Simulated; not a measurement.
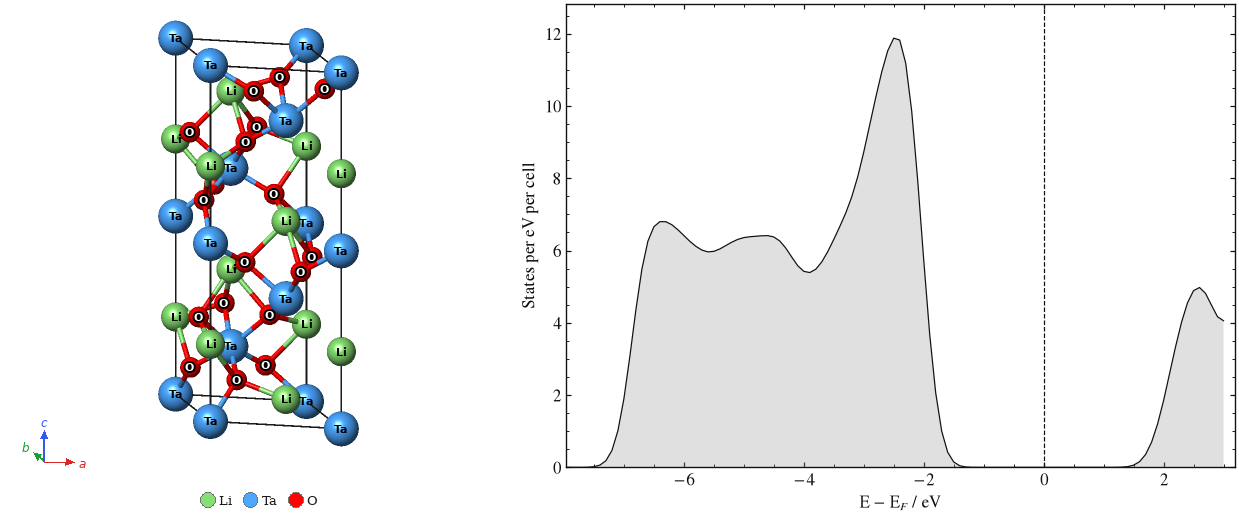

Density of states, beside the structure. Energies are counted from the Fermi level. The DOS curve is built from the levels of the k mesh with Gaussians 0.55 eV wide, which also blur the band edges; ripples of that width can come from the mesh.

System: LiTaO3, space group R3c, 10 atoms in the primitive cell, relaxed with r2SCAN; a = 5.137 Å, c = 13.800 Å (hexagonal axes).

Method: PBE, built-in PAW set, no spin polarisation, no spin-orbit coupling, 6×6×6 k mesh, 420 eV cutoff.

### Metal or insulator, going by the density of states?

There is a gap; over the k points computed it is 3.92 eV.

### Where is the tallest peak of the filled states in the window?

Within the window shown, the tallest peak of the filled states lies 0.5 eV under the valence-band top, at about 12 states per eV and cell.

Spin-orbit coupling is left out, which matters for Ta. LDA, GGA and most meta-GGA functionals understate gaps. The cell is at 5 GPa in this functional.

The PBE band structure behind this (10 atoms in its input) took 16 s on 2 threads of AMD EPYC 7R13 (Zen 3). Command: `dft run input.yaml --threads 2 --pin off --max-ram 29491MiB --backend cpu --events-out ev --progress --plain --runs-dir out`. The host was shared with other jobs. The program was a development build.
